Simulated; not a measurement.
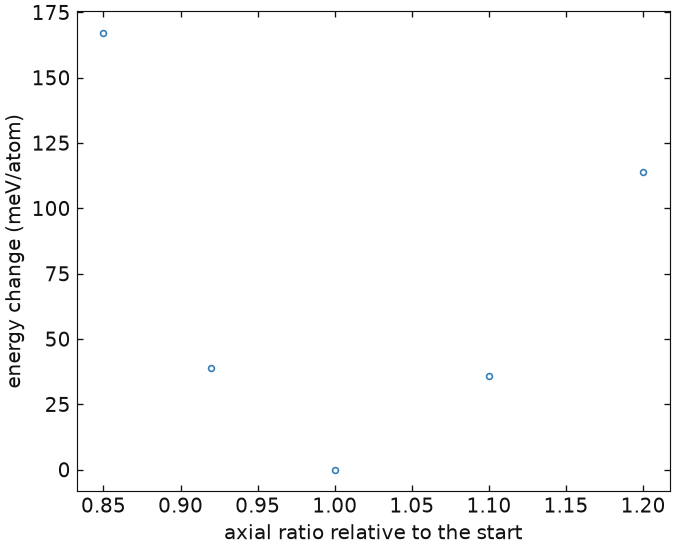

Plotted: energy change against relative axial ratio for Cu, space group Cmcm (No. 63).

Structure:
```yaml
crystal:
  lattice:
    - [1.21846, -3.97638, 0.00000]
    - [1.21846, 3.97638, 0.00000]
    - [0.00000, 0.00000, 2.47550]
  atoms:
    - { symbol: Cu, position: [0.13387, 0.86613, 0.25000] }
    - { symbol: Cu, position: [0.86613, 0.13387, 0.75000] }
```

Method: deformation of a crystal at fixed volume, lengths along the axis scaled against those across it, fractional coordinates fixed, by plane-wave density functional theory with PAW datasets, free energies less that of the undisturbed cell, pressure positive in compression; scalar-relativistic. Level: r2SCAN, no spin polarisation.

| setting | value |
| --- | --- |
| wave cutoff | 500 eV |
| k mesh | 22×22×22 |
| occupations | Gaussian |
| smearing width | 0.15 eV |
| k shift | (0, 0, 0) (mesh steps) |
| start | as given |
| path | axial |
| axis direction | (0, 0, 1) (Cartesian unit vector) |

From this curve and the settings, what does the calculation give for the pressure at the same points?

The pressure goes from 7.030 GPa at relative axial ratio 0.85 to 4.289 GPa at 1.20, not monotonically, with a low of 0.246 GPa at 1.00.

```csv
axial ratio relative to the start,pressure (GPa)
0.85,7.030
0.92,2.049
1.00,0.246
1.10,1.318
1.20,4.289
```

Note: reference crystal is not relaxed; the atomic fractions, and in a volume scan the shape, are frozen while scaling, which makes layered, chain and framework solids too stiff.

Cost: 4 of the runs behind this (r2SCAN single point; inputs of 2 atoms) needed 3.5 to 4.7 min of wall time each, on one thread of Intel Xeon at 2.5 GHz (Skylake/Cascade Lake). Launch command: `dft run input.yaml --threads 1 --pin off --max-ram 2560MiB --backend cpu --events-out ev --progress --plain --runs-dir out`. The hosts were shared, so the times are rough. The program was a development build.
